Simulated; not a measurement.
**Zr12N2O25 (slab): density, localisation and related maps**

```
CELL_PARAMETERS angstrom
7.19490 0.00000 0.00000
-3.59745 6.23097 0.00000
0.00000 0.00000 27.78117
ATOMIC_POSITIONS crystal
O 0.50000 0.50000 0.28796
O 0.50000 0.00000 0.28796
O 0.00000 0.50000 0.28796
O 0.00000 0.00000 0.28796
Zr 0.33333 0.16667 0.31440
Zr 0.33333 0.66667 0.31440
Zr 0.83333 0.16667 0.31440
Zr 0.83333 0.66667 0.31440
O 0.66667 0.33333 0.34083
O 0.66667 0.83333 0.34083
O 0.16667 0.33333 0.34083
O 0.16667 0.83333 0.34083
O 0.83333 0.66667 0.39370
O 0.83333 0.16667 0.39370
O 0.33333 0.66667 0.39370
O 0.33333 0.16667 0.39370
Zr 0.66687 0.33374 0.41914
Zr 0.66634 0.83331 0.42007
Zr 0.16683 0.33367 0.42018
Zr 0.16697 0.83331 0.42007
O 0.00716 0.50486 0.44762
O 0.99859 0.99719 0.44538
O 0.49770 0.50486 0.44762
O 0.49670 0.99340 0.44685
O 0.16531 0.84416 0.49959
O 0.15881 0.31761 0.49861
O 0.67885 0.84416 0.49959
O 0.66533 0.33066 0.49454
Zr 0.99673 0.49718 0.52516
Zr 0.99826 0.99651 0.52410
Zr 0.50045 0.49718 0.52516
Zr 0.50510 0.01020 0.52452
O 0.33061 0.66123 0.55136
O 0.35638 0.18143 0.55501
O 0.82423 0.64846 0.55305
O 0.82505 0.18143 0.55501
N 0.00788 0.01576 0.62034
N 0.05660 0.11319 0.65480
O 0.10728 0.21455 0.69090
```

Relaxed with some atoms held in place (force components of up to 0.9 eV/Å remain on those).

All numbers below come from DFT PBE+D3(BJ), scalar-relativistic, plane waves, PAW.

The density is the valence pseudo-density of a PAW calculation; it isn't the true density close to the nuclei.

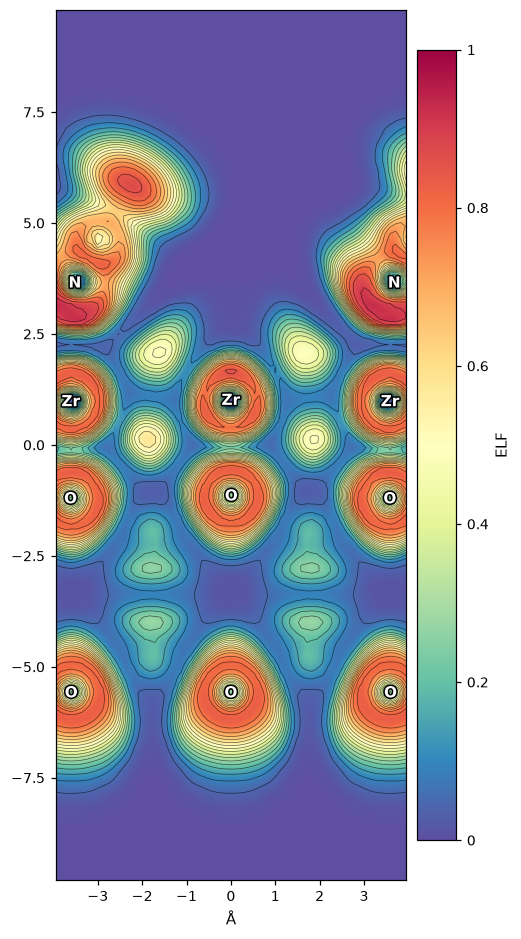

Figure 1. ELF on the (11̄0) plane of the calculation cell, a cut from vacuum to vacuum.

Q: What does the map show?

A: The plane passes through O, Zr and N nuclei. Atoms just off the plane (O, 0.7 Å away and N, 0.4 Å away) can leave unmarked features too. Zr–N (2.68 Å): the ELF peaks at about 0.95 in the valence shell of N, 0.8 Å from its nucleus, and drops to about 0.05 between the two atoms: no shared electron pair shows on this line. Zr–O (2.16 Å): the ELF peaks at about 0.85 in the valence shell of O, 0.6 Å from its nucleus, and drops to about 0.25 between the two atoms; no shared electron pair shows on this line. Zr–O (2.19 Å): the ELF peaks at about 0.85 in the valence shell of O, 0.6 Å from its nucleus, and drops to about 0.25 between the two atoms (no shared electron pair shows on this line). The ELF also peaks beside O, away from the bonds: lone-pair regions. The features right at Zr lie inside the PAW spheres, where the map follows smoothed inner orbitals and isn't to be read closely.

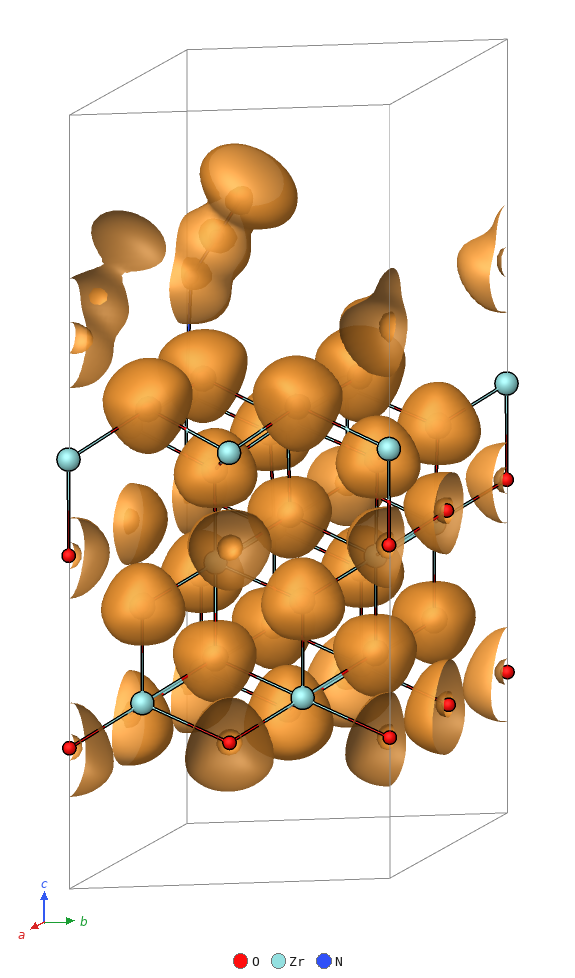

Figure 2. Isosurface of the electron localisation function at 0.6 (orange), seen slightly off an axis. Only the valence region is drawn (cores and ρ < 0.01 e/Å³ removed). Sticks mark near contacts.

Q: Describe the localisation domains.

A: The surface consists of 24 regions wrapped around O (the valence shell of each) and one joined region spread over several atoms (N, O), in which their bonds and any lone pairs are merged, counted in one cell of 39 atoms. Counts are for one cell; the picture repeats the cell along the surface. Along the contacts the grid gives the following. N–N (1.13 Å): the ELF peaks at about 0.80 between the atoms (inside overlapping PAW spheres, so only a guide) (a multiple bond). N–O (1.19 Å): the ELF peaks at about 0.80 between the atoms (inside overlapping PAW spheres, so only a guide) (a covalent bond).

Q: Does the calculation give a band gap?

A: It is gapped, with a Kohn–Sham gap of 3.6 eV on the k-point mesh, an upper bound to the gap of this method.

Cost: the PBE+D3(BJ) relaxation behind this (39 atoms in its input) took 5.3 min (wall time) on 8 threads of Arm Neoverse V2, with a peak memory of 4 GiB. The command was `dft run input.yaml --threads 8 --pin off --max-ram 20480MiB --backend cpu --events-out ev --progress --plain --runs-dir out`. The host was shared with other jobs. The program was a development build.
